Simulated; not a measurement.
MnHg: several calculations on one system

## 1. Relaxation

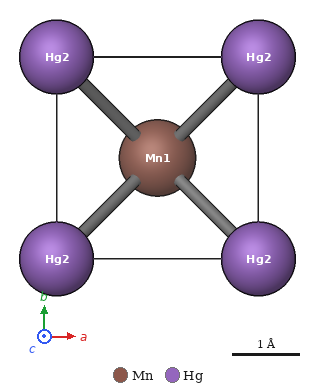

Starting structure of a crystal of MnHg (set up in Pm-3m). A ball-and-stick model of the cell of the calculation, seen along the c axis.

Case: relaxed at 50 GPa.

These are results of an electronic-structure code, DFT PBE, scalar-relativistic, plane waves, PAW, not measurements.

Input file:
```yaml
crystal:
  lattice:
    - [3.0184205263, 0.0, 0.0]
    - [0.0, 3.0184205263, 0.0]
    - [0.0, 0.0, 3.0184205263]
  atoms:
    - { symbol: Mn, position: [0.5, 0.5, 0.5], spin: 3.59 }
    - { symbol: Hg, position: [0.0, 0.0, 0.0] }
basis:
  ecutwfc: 420
kpoints:
  mp_grid: { grid: [14, 14, 14] }
hamiltonian:
  xc: pbe
scf:
  occupations: { method: gaussian, width: 0.1 }
output:
  forces: true
  stress: true
  eigenvalues: true
  populations: true
magnetization:
  spin_polarized: true
relax:
  adjacent_minimum: "off"
  f_tol: 0.008
  max_steps: 50
  cell: { stress_tol: 0.08, p_target: 50.0 }
```

Launched with:
```bash
dft run input.yaml --threads 1 --pin off --max-ram 2560MiB --backend cpu --events-out ev --progress --plain --runs-dir out
```

> What does the optimiser find from here?

No atom moves by more than 0.005 Å relative to the cell. The drawn cell changes as follows: a = b = c 3.018 → 2.990 Å (−1.0 %); the volume changes by −2.8 %. Among the contacts that change: Mn1–Hg2 2.614 → 2.589 Å. The space group stays Pm-3m (No. 221). After 3 accepted moves (4 points after the start) the energy has risen by 112 meV per atom. With the target pressure of 50 GPa, the enthalpy E + pV changes by −9.5 meV per atom. All forces vanish by symmetry, so only the cell relaxes. The pressure goes from 42.26 to 50.00 GPa. The SCF was repeated once at an unchanged geometry on a basis and grid sized afresh for the cell, which shifted the energy by 0.2 meV per atom at most. Cost: 62 s on 1 thread of Arm Neoverse V1, with other jobs on the host, peak memory 0.42 GiB.

Step by step:

```
step  E − E(0), meV/atom  pressure, GPa  volume, Å³/atom                      note
   0                0.00          42.26           13.750                          
   1              213.21          56.82           13.055                          
   2              108.31          49.76           13.372                          
   3              111.86          49.99           13.361                          
   4              112.09          50.00           13.361  same geometry, new basis
```

After the run, drawn alike:

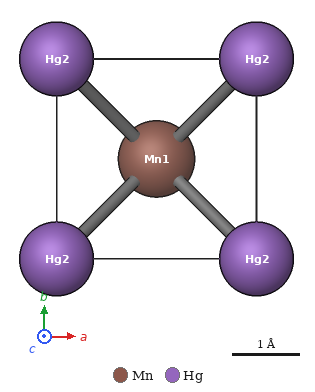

## 2. Relaxation

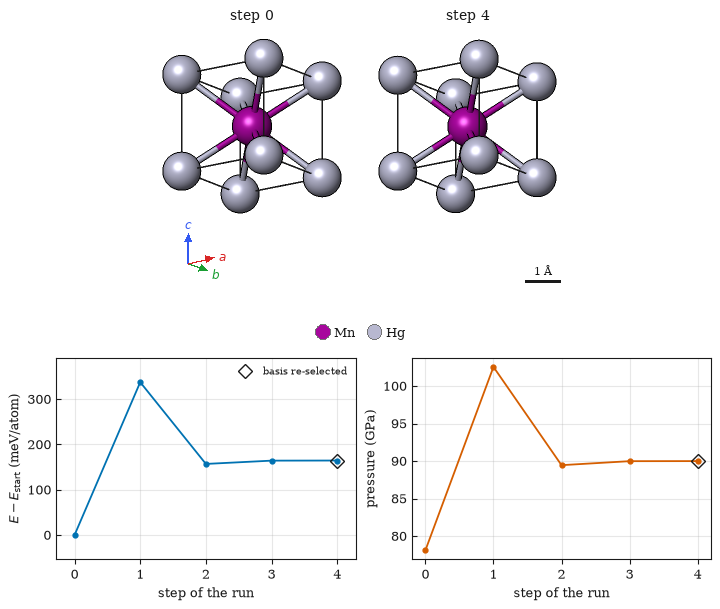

First and last geometry of a relaxation of a crystal of MnHg (set up in Pm-3m), with the history of the run. The picture is a ball-and-stick view of the cell of the calculation, seen from a free direction.

Case: relaxed at 90 GPa.

Level of theory: DFT PBE, scalar-relativistic, plane waves, PAW. Settings: plane-wave cutoff 420 eV; k-point mesh 14 × 14 × 14; occupations gaussian; smearing width 0.1 eV; target pressure 90 GPa; collinear spin; cell and atoms relaxed; force threshold 0.008 eV/Å; at most 50 steps.

Read the history and describe the run.

It converged. The energy rises by 164 meV per atom in 3 accepted moves (4 points after the start). With the target pressure of 90 GPa, the enthalpy E + pV changes by −12.0 meV per atom. All forces vanish by symmetry, so only the cell relaxes. The pressure goes from 78.11 to 89.99 GPa. The SCF was repeated once at an unchanged geometry on a basis and grid sized afresh for the cell, which shifted the energy by 0.2 meV per atom at most. The atoms keep their places relative to the cell (all moves are under 0.005 Å). The volume changes by −2.5 %, with a = b = c 2.911 → 2.886 Å (−0.9 %). Among the contacts that change: Hg–Mn 2.521 → 2.499 Å. The space group stays Pm-3m (No. 221).

## 3. Series

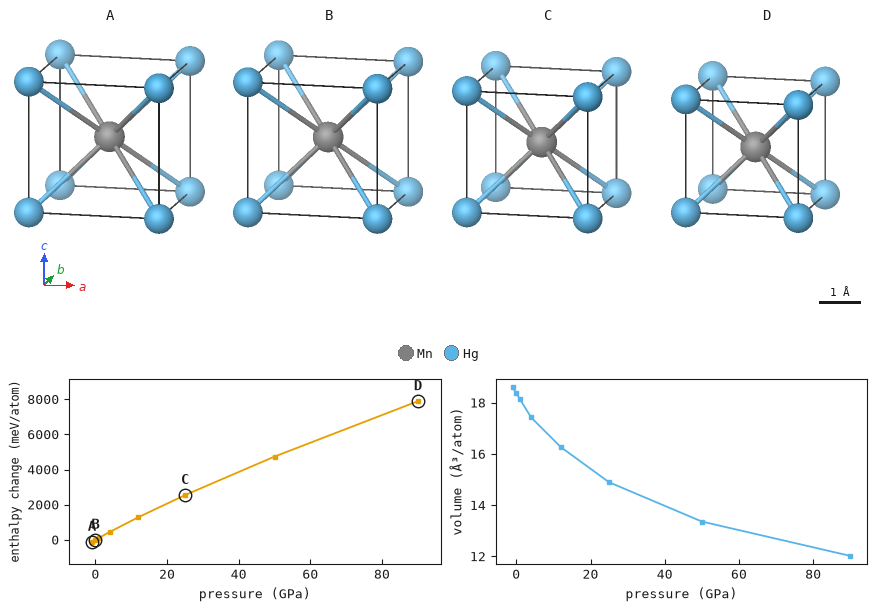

Members of a series of calculations on solid MnHg (set up in Pm-3m), marked on the first curve. Style: ball-and-stick. Shown: the cell of the calculation, slightly off an axis.

Level of theory: DFT PBE, scalar-relativistic, plane waves, PAW. Set-up: plane-wave cutoff 420 eV; occupations gaussian; smearing width 0.1 eV; collinear spin. The k-mesh is chosen for each cell (12×12×12, 14×14×14).

Describe the series.

Answer. The structure is relaxed at several pressures. A (pressure −1.0 GPa): enthalpy change −115 meV/atom, volume 18.61 Å³ per atom. B (pressure 0.0 GPa): enthalpy change 0.0 meV/atom, volume 18.37 Å³ per atom. C (pressure 25.0 GPa): enthalpy change 2544 meV/atom, volume 14.90 Å³ per atom. D (pressure 90.0 GPa): enthalpy change 7885 meV/atom, volume 12.02 Å³ per atom. The rest compares A with D. Cell: a = b = c 3.339 → 2.886 Å (−13.6 %). Volume −35.4 %. Near-neighbour distances before and after: Hg–Mn 2.891 → 2.499 Å.
